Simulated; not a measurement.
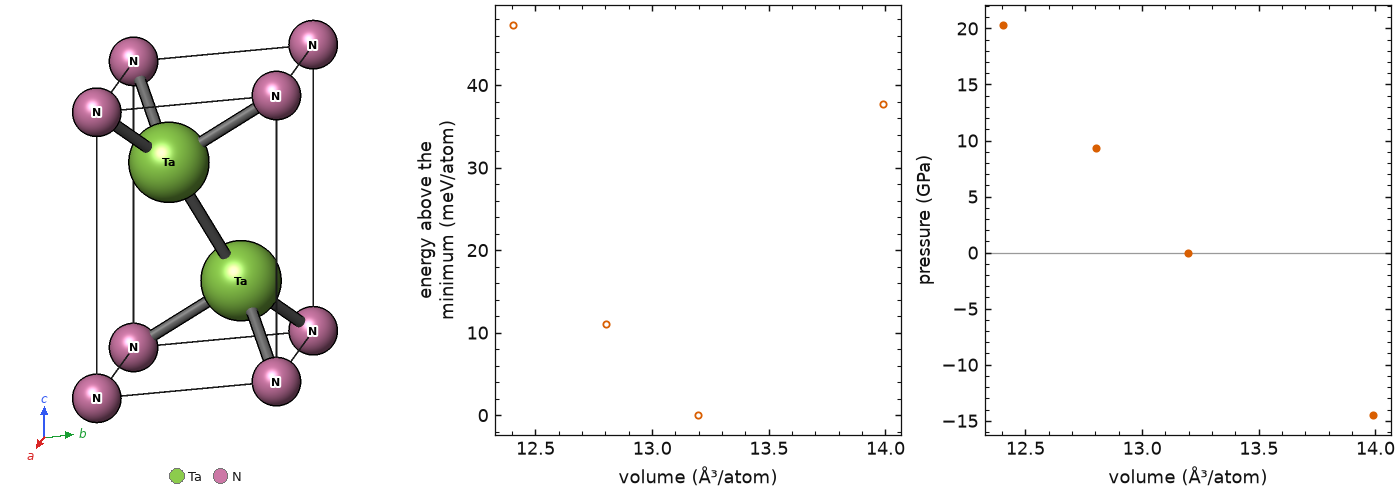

The plot gives the computed energy above the minimum and pressure against volume for Ta₂N, space group P-3m1 (No. 164). The conventional cell is drawn beside the plot.

The given structure:
```xyz
3
Lattice="3.0786 0.0000 0.0000 -1.5393 2.6662 0.0000 0.0000 0.0000 4.8233" Properties=species:S:1:pos:R:3 pbc="T T T"
Ta    1.5393    0.8887    3.5994
Ta    0.0000    1.7774    1.2239
N     0.0000    0.0000    0.0000
```

How it was computed, with an electronic-structure code: third-order Birch-Murnaghan fit to density functional energies at scaled volumes of the given relaxed cell, shape and atoms relaxed at each volume (as far as symmetry leaves them free); energies count from the fitted minimum; plane waves with PAW datasets, Γ-centred k mesh. Level: PBEsol, no spin polarisation.

wave cutoff 420 eV; k mesh 18×18×10; occupations Gaussian; smearing width 0.1 eV.

The point at volume 13.592 Å³/atom is left out of the plot. What does the calculation give there?

| volume (Å³/atom) | energy above the minimum (meV/atom) | pressure (GPa) |
| --- | --- | --- |
| 13.592 | 10.0 | −7.85 |

Caveats: no spin polarisation, a magnetic state may lie lower.

Wall time of the runs with 3 atoms in the input, where recorded: PBEsol fixed-volume relaxation (4 runs), 1.7 to 2.4 min each; PBEsol cell relaxation, 3.2 min. They ran on one thread of Intel Xeon at 2.5 GHz (Skylake/Cascade Lake). Each time covers all that its run computed. The hosts were shared with other jobs. The program was a development build.
